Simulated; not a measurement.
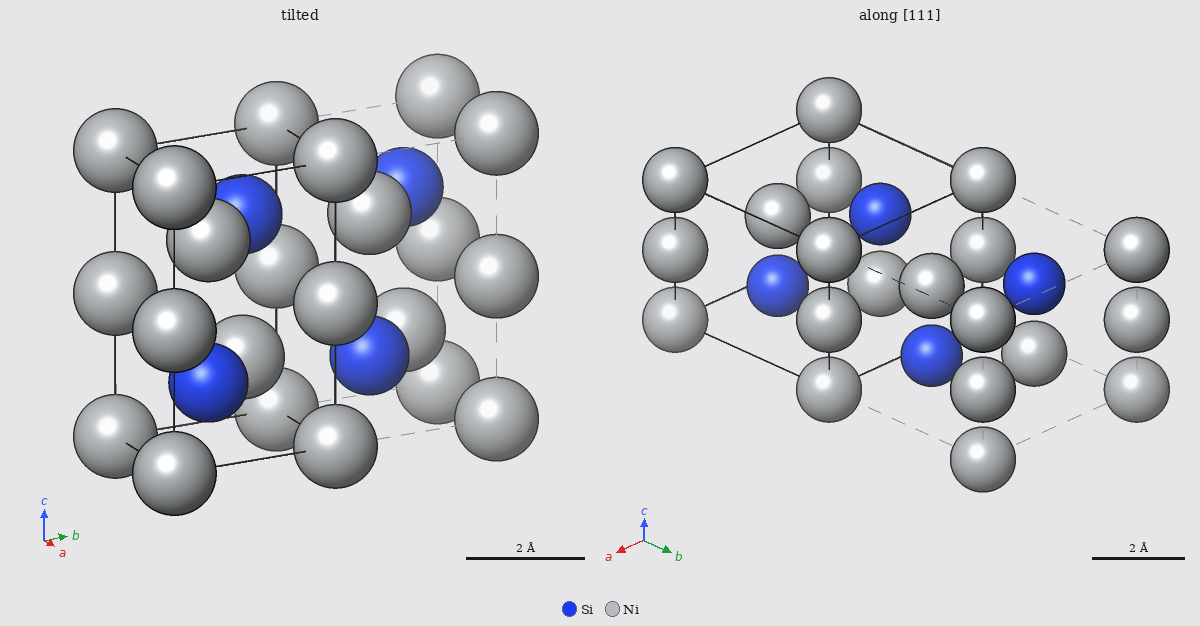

Crystal structure, spheres-only style, seen slightly off an axis and along [111]. The conventional unit cell (solid box) is repeated to 1×2×1 cells. Cell: a = 3.870 Å, b = 3.870 Å, c = 4.927 Å, α = 90.00°, β = 90.00°, γ = 120.00°.

Description:

Its composition is SiNi2. It takes space group P-3m1 (No. 164) on a primitive hexagonal lattice. Content of the cell: 2 Si, 4 Ni (Z = 2). Si is coordinated by eleven Ni at about 2.2 to 2.6 Å. Ni takes three kinds of site: 1a with eight Ni and six Si (about 2.5 to 2.6 Å to Ni, 2.5 Å to Si); 1b with eight Ni and six Si (about 2.5 Å to Ni, 2.6 Å to Si); 2d with six Ni and five Si (about 2.6 Å to Ni, 2.2 to 2.5 Å to Si).

The model was built from a structure as deposited in the Crystallography Open Database. The cell was then strained or its atoms displaced on purpose. The program was used for an electronic-structure calculation on it.

Run time: the r2SCAN single point behind this (6 atoms in its input) took 23 s of wall time on 2 threads of virtual AMD Turin (Zen 5), with a peak memory of 0.86 GiB. The host was shared, and the program was a development build.
